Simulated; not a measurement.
# Run report: CrI₂, geometry relaxation

System: CrI₂ (6 atoms in the cell).
Method: DFT PBE+U, scalar-relativistic, plane waves, PAW, Ueff = 3.7 eV on Cr d.

The structure derives from an entry of the Crystallography Open Database. The run did not end well. It belongs to a series of runs on one base structure; here: volume × 0.980.

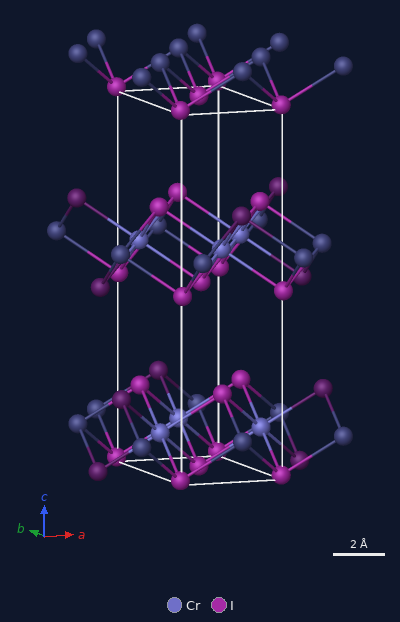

**Figure 1.** The input geometry (ball-and-stick view of the cell 2 times as large as that of the calculation, set on its symmetry axes, seen slightly off an axis; neighbours outside the cell are drawn fainter). An atom can appear more than once, as a periodic image. Near neighbours in the periodic cell (some may lie outside the picture): Cr has 6 I at 2.76 to 3.00 Å; I has 3 Cr at 2.76 to 3.00 Å.

**What the run reported**

```json
{"quantity": "outcome", "value": "stopped at the time limit"}
{"quantity": "space group (tolerance 0.01 Å)", "value": "Cmc2₁ (36)"}
{"quantity": "hardware", "value": "4 threads of Arm Neoverse V1, 24 GiB of memory available, shared host"}
{"quantity": "wall time", "value": "79 s (CPU time 5.1 min)"}
{"quantity": "peak memory", "value": "1.3 GiB"}
```

**What went wrong**

The run was cut off by its time limit, so the output is incomplete.

**Input file**
```yaml
crystal:
  lattice:
    - [2.1586594545, -3.5212722352, 0.0]
    - [2.1586594545, 3.5212722352, 0.0]
    - [0.0, 0.0, 14.9311612852]
  atoms:
    - { symbol: Cr, position: [0.3336627141, 0.6663372859, 0.8796575979], spin: 4.19 }
    - { symbol: Cr, position: [0.6663372859, 0.3336627141, 0.3796575979], spin: 4.19 }
    - { symbol: I, position: [0.6498860001, 0.3501139999, 0.7707004189] }
    - { symbol: I, position: [0.3501139999, 0.6498860001, 0.2707004189] }
    - { symbol: I, position: [0.9825661724, 0.0174338276, 0.4886419833] }
    - { symbol: I, position: [0.0174338276, 0.9825661724, -0.0113580167] }
basis:
  ecutwfc: 420
  ecutrho_ratio: 4
kpoints:
  mp_grid: { grid: [8, 8, 2] }
hamiltonian:
  xc: pbe
  hubbard:
    sites:
      - { species: Cr, l: d, u_eff: 3.7, starting_ns: start.occupation_matrices }
    ns_hold: { iters: 6 }
scf:
  occupations: { method: gaussian, width: 0.05 }
  lower_state_search: "off"
output:
  forces: true
  stress: true
  eigenvalues: true
  populations: true
magnetization:
  spin_polarized: true
relax:
  f_tol: 0.01
  max_steps: 40
  cell: { stress_tol: 0.1, fix: [volume] }
```

Launch command:
```bash
dft run input.yaml --threads 4 --pin off --max-ram 7168MiB --backend cpu --events-out ev --progress --plain --runs-dir out
```

**What the program printed**
```
Cr: projections on atomic orbitals take those of the free atom [Ne] 3s2 3p6 3d5 4s1, of charge +0.00 (hamiltonian.pseudopotentials.projection_atoms); the dataset's partial waves leave at most 7.0e-7 of an orbital's norm unspanned inside its sphere
I: projections on atomic orbitals take those of the free atom [Kr] 4d10 5s2 5p5, of charge +0.00 (hamiltonian.pseudopotentials.projection_atoms); the dataset's partial waves leave at most 9.4e-6 of an orbital's norm unspanned inside its sphere
hamiltonian.hubbard.sites[].starting_ns: atoms 0, 1 take their starting occupation matrices from start.occupation_matrices, whose run converged (SHA-256 )
Engine: dft, aarch64-unknown-linux-gnu
Pseudopotentials: kind: paw
Pseudopotential: Cr, paw, valence charge 14, recommended cutoff 420 eV (normal), Cr.paw
Pseudopotential: I, paw, valence charge 17, recommended cutoff 420 eV (normal), I.paw
Functional definition: PBE
  parameter kappa = 0.804
  parameter beta = 0.06672455060314922
  exchange = pbe_x(kappa = kappa, mu = beta*pi^2/3)
  correlation = pbe_c(beta = beta)
Crystal: 6 atoms, lattice volume = 226.990 Å³
Basis set: ecut = 420 eV, 4397 PW (Γ), exchange–correlation on 60×60×200 points (8 copies of the dense FFT grid, shifted against one another)
Bands: 63, of which v1, the nominal top of the filled ones, is band 48 counted from 1 (47 counted from 0)
Symmetry: 4 space group operations
Space group: Cmc21 (ITA 36), of the structure as read, at distance tolerance 6.1e-5 Å
Magnetic group: BNS 36.172 (UNI 270), of the structure as read, at distance tolerance 6.1e-5 Å
k-points: 42 of 128
Non-local potential: Cr, projectors of the file, l = 0: 3, l = 1: 2, l = 2: 3, l = 3: 1
Non-local potential: I, projectors of the file, l = 0: 2, l = 1: 2, l = 2: 2, l = 3: 2
PAW form: soft (Blöchl's): semilocal exchange-correlation on the pseudo side does not see the compensation charge
PAW one-centre angular grid: Cr, 590 points (default); XC on 64 Gauss nodes
PAW one-centre angular grid: I, 590 points (default); XC on 64 Gauss nodes
Initial density: superposition of atomic densities (chi_scale 0.1, normalization cell, long waves kept (reshape's long-wave potential 0.14 eV rms))
Starting moments: Σ|m| = 8.38 μB on 2 of 6 sites
Initial wavefunctions: pseudopotential atomic-orbital guess
Functional: x = pbe(κ = 0.804, μ = 0.2195149727645171), c = pbe(β = 0.06672455060314922)
SCF iter   1: F=—  HF=-36806.454600 eV  |F-HF|=—  |Δ(HF+E_count)|=         —  Δρ=2.72e-2 (↑2.22e-2 ↓2.72e-2)  dr2=5.48e0  dr2_m=6.83e-1  M=8.000 μB ∫|m|=9.204 μB  β_m=1.00  ethr=3.10e-3  ⟨swp⟩=7.9  Hψ=22466  notcnv=0  defer=66
preconditioner: auto → none  [metal: Δε(μ)=0.015 eV  Ē_g=9.260 eV  σ=0.050 eV  W_gap=0.17  n_scr=52 (ndim 8)  ℏωp=15.6 eV  f_vac=0.191  D(μ)=0.53/eV (n_scr^D=2)  sad-step TF]
SCF iter   2: F=—  HF=-36806.986784 eV  |F-HF|=—  |Δ(HF+E_count)|=   5.32e-1  Δρ=1.30e-2 (↑1.30e-2 ↓9.98e-3)  dr2=2.19e0  dr2_m=4.73e-2  M=8.000 μB ∫|m|=9.105 μB  β_m=1.00  ethr=3.10e-3  ⟨swp⟩=2.6  Hψ=7873  notcnv=0  defer=483
preconditioner: auto → Resta (q_TF=auto, 2.364 Å⁻¹)  ε∞=3.7  [insulator: Δε(μ)=0.158 eV  Ē_g=9.472 eV  σ=0.050 eV  W_gap=0.97  n_scr=52 (ndim 8)  ℏωp=15.6 eV  f_vac=0.189  D(μ)=0.03/eV (n_scr^D=0)  ε∞_Penn≈3.7]
spin=Collinear: Resta preconditioning applied to the charge; magnetization (m = ρ↑ − ρ↓) channel mixes plain (no charge-response kernel on spin).
SCF iter   3: F=—  HF=-36806.620071 eV  |F-HF|=—  |Δ(HF+E_count)|=   3.67e-1  Δρ=6.97e-3 (↑6.97e-3 ↓4.25e-3)  dr2=5.11e-1  dr2_m=8.75e-3  M=8.000 μB ∫|m|=9.026 μB  β_m=0.30  ethr=2.28e-3  ⟨swp⟩=2.6  Hψ=6282  notcnv=0  defer=483
SCF iter   4: F=—  HF=-36806.508764 eV  |F-HF|=—  |Δ(HF+E_count)|=   1.11e-1  Δρ=2.50e-3 (↑2.50e-3 ↓1.74e-3)  dr2=3.85e-2  dr2_m=3.13e-3  M=8.000 μB ∫|m|=8.983 μB  β_m=1.00  ethr=5.33e-4  ⟨swp⟩=3.2  Hψ=8442  notcnv=0  defer=503
SCF iter   5: F=—  HF=-36806.506466 eV  |F-HF|=—  |Δ(HF+E_count)|=   2.30e-3  Δρ=8.03e-4 (↑8.03e-4 ↓6.14e-4)  dr2=6.40e-3  dr2_m=1.24e-4  M=8.000 μB ∫|m|=8.987 μB  β_m=0.30  ethr=4.01e-5  ⟨swp⟩=2.1  Hψ=9592  notcnv=0  defer=506
SCF iter   6: F=—  HF=-36806.505450 eV  |F-HF|=—  |Δ(HF+E_count)|=   1.02e-3  Δρ=5.37e-4 (↑4.86e-4 ↓5.37e-4)  dr2=1.70e-3  dr2_m=1.00e-4  M=8.000 μB ∫|m|=8.975 μB  β_m=0.30  ethr=6.67e-6  ⟨swp⟩=2.0  Hψ=7939  notcnv=0  defer=506
SCF iter   7: F=—  HF=-36806.505930 eV  |F-HF|=—  |Δ(HF+E_count)|=   4.80e-4  Δρ=3.18e-4 (↑2.20e-4 ↓3.18e-4)  dr2=1.33e-4  dr2_m=1.17e-4  M=8.000 μB ∫|m|=8.968 μB  β_m=0.30  ethr=1.77e-6  ⟨swp⟩=2.0  Hψ=9026  notcnv=0  defer=506
Mixer restart at iter 7: flushing history
SCF iter   8: F=—  HF=-36806.506443 eV  |F-HF|=—  |Δ(HF+E_count)|=         —  Δρ=2.65e-4 (↑2.41e-4 ↓2.65e-4)  dr2=5.78e-5  dr2_m=1.20e-4  M=8.000 μB ∫|m|=8.963 μB  β_m=0.30  ethr=1.39e-7  ⟨swp⟩=2.0  Hψ=8855  notcnv=0  defer=504
SCF iter   9: F=—  HF=-36806.506431 eV  |F-HF|=—  |Δ(HF+E_count)|=   1.17e-5  Δρ=2.48e-4 (↑2.48e-4 ↓2.31e-4)  dr2=2.64e-5  dr2_m=1.12e-4  M=8.000 μB ∫|m|=8.958 μB  β_m=0.30  ethr=6.02e-8  ⟨swp⟩=2.0  Hψ=9101  notcnv=0  defer=504
SCF iter  10: F=—  HF=-36806.506676 eV  |F-HF|=—  |Δ(HF+E_count)|=   2.45e-4  Δρ=2.07e-4 (↑1.88e-4 ↓2.07e-4)  dr2=9.90e-6  dr2_m=7.90e-5  M=8.000 μB ∫|m|=8.954 μB  β_m=0.30  ethr=2.75e-8  ⟨swp⟩=2.0  Hψ=8821  notcnv=0  defer=504
SCF iter  11: F=—  HF=-36806.506845 eV  |F-HF|=—  |Δ(HF+E_count)|=   1.69e-4  Δρ=1.74e-4 (↑1.73e-4 ↓1.74e-4)  dr2=3.61e-6  dr2_m=6.23e-5  M=8.000 μB ∫|m|=8.950 μB  β_m=0.30  ethr=1.03e-8  ⟨swp⟩=2.1  Hψ=8841  notcnv=0  defer=504
SCF iter  12: F=—  HF=-36806.506949 eV  |F-HF|=—  |Δ(HF+E_count)|=   1.04e-4  Δρ=1.98e-4 (↑1.98e-4 ↓1.35e-4)  dr2=1.23e-5  dr2_m=5.73e-5  M=8.000 μB ∫|m|=8.947 μB  β_m=0.30  ethr=3.76e-9  ⟨swp⟩=2.4  Hψ=8967  notcnv=0  defer=504
SCF iter  13: F=—  HF=-36806.507016 eV  |F-HF|=—  |Δ(HF+E_count)|=   6.69e-5  Δρ=1.70e-4 (↑1.70e-4 ↓1.11e-4)  dr2=1.12e-5  dr2_m=4.08e-5  M=8.000 μB ∫|m|=8.944 μB  β_m=0.30  ethr=3.76e-9  ⟨swp⟩=2.0  Hψ=8814  notcnv=0  defer=504
SCF iter  14: F=—  HF=-36806.507058 eV  |F-HF|=—  |Δ(HF+E_count)|=   4.22e-5  Δρ=1.10e-4 (↑1.10e-4 ↓1.01e-4)  dr2=5.85e-7  dr2_m=2.31e-5  M=8.000 μB ∫|m|=8.943 μB  β_m=0.30  ethr=3.76e-9  ⟨swp⟩=2.0  Hψ=8822  notcnv=0  defer=504
SCF iter  15: F=—  HF=-36806.507087 eV  |F-HF|=—  |Δ(HF+E_count)|=   2.85e-5  Δρ=1.11e-4 (↑1.11e-4 ↓7.92e-5)  dr2=3.34e-6  dr2_m=1.87e-5  M=8.000 μB ∫|m|=8.941 μB  β_m=0.30  ethr=6.09e-10  ⟨swp⟩=2.2  Hψ=8851  notcnv=0  defer=504
Mixer restart at iter 15: flushing history
spin-set hold released at iteration 15 (site moments' squared step at or under half its running peak, from the soft ceiling on): the magnetisation degrees of freedom join the quasi-Newton model from the next iteration; the mixer history was flushed
SCF iter  16: F=—  HF=-36806.507106 eV  |F-HF|=—  |Δ(HF+E_count)|=   1.93e-5  Δρ=9.29e-5 (↑9.29e-5 ↓6.52e-5)  dr2=2.78e-6  dr2_m=1.29e-5  M=8.000 μB ∫|m|=8.939 μB  β_m=0.65  ethr=6.09e-10  ⟨swp⟩=2.1  Hψ=8833  notcnv=0  defer=504
SCF iter  17: F=—  HF=-36806.507144 eV  |F-HF|=—  |Δ(HF+E_count)|=   3.76e-5  Δρ=2.54e-5 (↑2.54e-5 ↓1.43e-5)  dr2=5.56e-7  dr2_m=7.50e-7  M=8.000 μB ∫|m|=8.933 μB  β_m=0.82  ethr=6.09e-10  ⟨swp⟩=3.0  Hψ=10464  notcnv=0  defer=504
iter 18 did not close the SCF: its close was put off until two iterations running show no level that it waits for move by more than its bar (scf_convergence_deferred on its scf_iter line)
SCF iter  18: F=-36806.507146 eV  HF=-36806.507146 eV  |F-HF|=6.13e-8  |Δ(HF+E_count)|=   2.50e-6  Δρ=4.49e-6 (↑4.49e-6 ↓2.62e-6)  dr2=1.59e-8  dr2_m=2.14e-8  M=8.000 μB ∫|m|=8.931 μB  β_m=0.91  ethr=1.04e-10  ⟨swp⟩=12.9  Hψ=30591  notcnv=0
SCF iter  19: F=-36806.507146 eV  HF=-36806.507146 eV  |F-HF|=1.08e-8  |Δ(HF+E_count)|=   1.18e-7  Δρ=2.34e-6 (↑2.34e-6 ↓5.11e-7)  dr2=1.58e-8  dr2_m=2.86e-9  M=8.000 μB ∫|m|=8.931 μB  ethr=1.65e-11  ⟨swp⟩=2.0  Hψ=16196  notcnv=0
SCF 1 converged in 19 iterations: F = -36806.507146 eV  dr2 = 1.58e-8
  greatest PAW one-centre occupation: 1.000 electrons in one spin orbital (limit 2), on the Cr atom at site 1 (counted from 0), in its partial waves of l = 0
relax step   1: F+E_penalty+E_count = -36806.50714615 eV  Δ(F+E_penalty+E_count) = +0.000e0 eV  max|allowed force component| = 1.108e-1 eV/Å  Δτ_max = 0.0000 Å  P = +0.592 GPa  Ω = 226.990 Å³  fix = [volume]  reactions: volume +0.592 GPa  (19 SCF iters, dr2 threshold 1.00e-7 eV, accepted)
Basis set: ecut = 420 eV, 4405 PW (Γ), exchange–correlation on 60×60×200 points (8 copies of the dense FFT grid, shifted against one another)
Initial density: handed on by an earlier stage of this run
Starting moments: Σ|m| = 8.38 μB on 2 of 6 sites; this step starts from the density that it was given
Initial wavefunctions: those handed on with the density
iter 1 solved again at ethr=8.00e-6 eV; its pass at ethr=3.10e-3 eV (dr2=7.68e-3 eV) is discarded
SCF iter   1: F=—  HF=-36806.512983 eV  |F-HF|=—  |Δ(HF+E_count)|=         —  Δρ=1.11e-3 (↑1.11e-3 ↓1.06e-3)  dr2=7.65e-3  dr2_m=1.44e-4  M=8.000 μB ∫|m|=8.952 μB  β_m=0.30  ethr=8.00e-6  ⟨swp⟩=3.0  Hψ=24233  notcnv=0
```

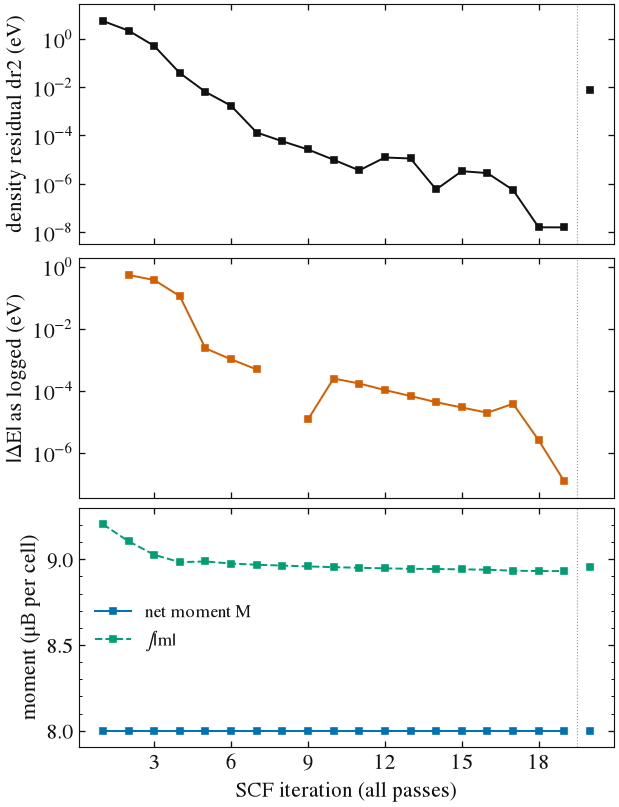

**Figure 2.** Convergence of the self-consistent field: density residual dr2, size of the energy change and magnetic moment against the SCF iteration. Dotted lines part the SCF passes that the log prints in full. The net moment stays at 8.0 μB per cell.

```
preconditioner: auto → Resta (q_TF=auto, 2.364 Å⁻¹)  ε∞=3.7  [insulator: Δε(μ)=0.399 eV  Ē_g=9.443 eV  σ=0.050 eV  W_gap=1.00  n_scr=52 (ndim 8)  ℏωp=15.6 eV  f_vac=0.194  D(μ)=0.00/eV (n_scr^D=0)  ε∞_Penn≈3.7]
spin=Collinear: Resta preconditioning applied to the charge; magnetization (m = ρ↑ − ρ↓) channel mixes plain (no charge-response kernel on spin).
Step cancelled. What follows is not a result of the run: it is the report of the last solve that finished, which converged after 19 SCF iterations.
Magnetization: 8.0000 μB (52.0000 up, 44.0000 down)
Absolute magnetization: 8.9357 μB (∫|ρ↑−ρ↓|, with the PAW one-centre terms)
Spin contamination: 0.2407 ħ² per cell (⟨S²⟩ above its minimum at these occupations)
Per-site moments (μB) at R_I (Å): [(3.7926762468885884, 1.1376527986500438), (3.7926762468885853, 1.1376527986500435), (-0.08116524995803531, 1.1376527986500438), (-0.08116524995803397, 1.1376527986500435), (-0.08115164008168241, 1.1377647877001842), (-0.08115164008168267, 1.1377647877001837)]
Free energy (F): -36806.507146 eV
Harris-Foulkes:  -36806.507146 eV  (|F-HF|=1.08e-8)
Internal energy: -36806.507146 eV  (E = F + TS)
E sigma→0 (E₀):  -36806.507146 eV
Fermi energy:    5.666364 eV
--- Per-component energies (eV) ---
  E_band       = -2234.253907
  E_kinetic    = 1434.607630
  E_local      = -14361.578130  (includes V_loc(G=0)·N_el)
  E_nonlocal   = -190.240982
  E_hartree    = 6959.422786
  E_xc         = -784.662689
  E_vxc        = -861.128798  (∫ρ·V_xc dr)
  E_hubbard    = 1.961520  (on-site DFT+U / exact-exchange correction)
  E_vhub       = -13.437400  (the Hubbard potential's part of the band-sum identity)
  E_paw        = -21666.768859  (= ΣΔE_a)
  E_vpaw       = -2161.332267  (= ΣTr[D̂ρ^β])
  E_aug_tail   = 0.000643  (compensation charges beyond the density's cutoff)
  E_ewald      = -8199.249065
  E_smearing   = -0.000000  (= −TS)
  E_closure    = 0.000000  (closes the sum)
  Σ components = -36806.507146   (vs F -36806.507146, Δ=0.00e0)
--- Specified on-site occupations, and those of the state reported ---
  electrons in the specified blocks: 9.3607 specified, 9.3840 found
  site 1 (l=d) ↓: largest change of an orbital's occupation 0.0049; electrons 0.2794 specified, 0.2904 found; spectral distance 0.0060
  site 0 (l=d) ↓: largest change of an orbital's occupation 0.0049; electrons 0.2794 specified, 0.2904 found; spectral distance 0.0060
  site 1 (l=d) ↑: largest change of an orbital's occupation 0.0014; electrons 4.4009 specified, 4.4015 found; spectral distance 0.0012
  site 0 (l=d) ↑: largest change of an orbital's occupation 0.0014; electrons 4.4009 specified, 4.4015 found; spectral distance 0.0012
--- Forces (eV/Å), atoms counted from 1 ---
  atom   1  Cr     0.00000000    -0.00008905    -0.00001400
  atom   2  Cr     0.00000000     0.00008905    -0.00001400
  atom   3  I      0.00000000    -0.03233455    -0.11076810
  atom   4  I      0.00000000     0.03233455    -0.11076810
  atom   5  I      0.00000000    -0.03232431     0.11078242
  atom   6  I      0.00000000     0.03232431     0.11078242
  max |Σ_I F_I| component: 6.25e-7 eV/Å
--- Stress (GPa, compression-positive) ---
        0.499784       0.000000       0.000000
        0.000000       0.703641       0.000000
        0.000000       0.000000       0.573530
  P = ⅓ Tr σ = 0.5923 GPa (5.923 kbar)
--- Band table (eV; the first three rows and the last of 84) ---
  k-point 0 ↑: bands = ["-67.1455", "-67.1455", "-39.2552", "-39.2552", "-39.2466", "-39.2466", "-39.2368", "-39.2368", "-39.2363", "-39.2363", "-39.2242", "-39.2242", "-39.2237", "-39.2237", "-39.1988", "-39.1988", "-39.1984", "-39.1984", "-39.1949", "-39.1949", "-39.1947", "-39.1947", "-38.7458", "-38.7458", "-38.4070", "-38.4070", "-38.4064", "-38.4064", "-7.5061", "-7.4654", "-6.9180", "-6.8611", "0.7047", "0.9547", "1.4999", "1.5032", "2.3449", "2.3458", "2.3691", "2.3743", "2.8084", "2.8757", "3.3005", "3.3623", "3.4578", "4.1520", "4.3797", "4.4151", "4.4303", "4.4640", "5.4339", "5.4684", "6.4996", "6.5175", "8.5363", "9.3767", "9.4351", "9.5372", "11.0296", "11.0651", "11.7151", "12.1384", "12.3059"]
  k-point 1 ↑: bands = ["-67.1455", "-67.1455", "-39.2552", "-39.2552", "-39.2466", "-39.2466", "-39.2368", "-39.2368", "-39.2363", "-39.2363", "-39.2242", "-39.2242", "-39.2237", "-39.2237", "-39.1988", "-39.1988", "-39.1984", "-39.1984", "-39.1949", "-39.1949", "-39.1947", "-39.1947", "-38.7458", "-38.7458", "-38.4070", "-38.4070", "-38.4064", "-38.4064", "-7.4866", "-7.4866", "-6.8887", "-6.8887", "0.8225", "0.8225", "1.5016", "1.5016", "2.3454", "2.3454", "2.3710", "2.3710", "2.8296", "2.8296", "3.3057", "3.3057", "3.8567", "3.8567", "4.3774", "4.3774", "4.4469", "4.4469", "5.4514", "5.4514", "6.5100", "6.5100", "8.9970", "8.9970", "9.4134", "9.4134", "11.0474", "11.0474", "12.0377", "12.0377", "12.3528"]
  k-point 2 ↑: bands = ["-67.1455", "-67.1454", "-39.2551", "-39.2551", "-39.2467", "-39.2466", "-39.2367", "-39.2367", "-39.2362", "-39.2362", "-39.2242", "-39.2242", "-39.2237", "-39.2237", "-39.1988", "-39.1988", "-39.1984", "-39.1984", "-39.1949", "-39.1949", "-39.1946", "-39.1946", "-38.7459", "-38.7459", "-38.4070", "-38.4070", "-38.4067", "-38.4067", "-7.4312", "-7.3920", "-6.8969", "-6.8426", "0.8164", "1.0440", "1.4416", "1.4630", "2.2582", "2.2618", "2.3662", "2.3789", "2.7166", "2.7759", "3.1103", "3.1211", "3.6055", "4.0723", "4.1168", "4.2884", "4.3411", "4.3878", "5.0866", "5.1268", "6.3909", "6.4153", "9.0694", "9.8286", "10.0021", "10.0331", "10.7814", "11.0668", "11.6561", "12.1932", "12.2232"]
  k-point 41 ↓: bands = ["-63.2508", "-63.2508", "-39.2684", "-39.2684", "-39.2676", "-39.2676", "-39.2561", "-39.2561", "-39.2555", "-39.2555", "-39.2421", "-39.2421", "-39.2414", "-39.2414", "-39.2081", "-39.2081", "-39.2072", "-39.2072", "-39.2050", "-39.2050", "-39.2047", "-39.2047", "-35.3671", "-35.3671", "-34.3297", "-34.3297", "-34.3224", "-34.3224", "-6.8637", "-6.8637", "-6.6420", "-6.6420", "1.1686", "1.1686", "1.7403", "1.7403", "3.0939", "3.0939", "3.0979", "3.0979", "3.5116", "3.5116", "3.6275", "3.6275", "8.7722", "8.7722", "9.1135", "9.1135", "9.5751", "9.5751", "9.7981", "9.7981", "10.0547", "10.0547", "10.2195", "10.2195", "10.2751", "10.2751", "11.8446", "11.8446", "12.5151", "12.5151", "12.5280"]
End of that report.
Error: SIGTERM received: cancelled by the caller after 1 completed SCF iterations
```
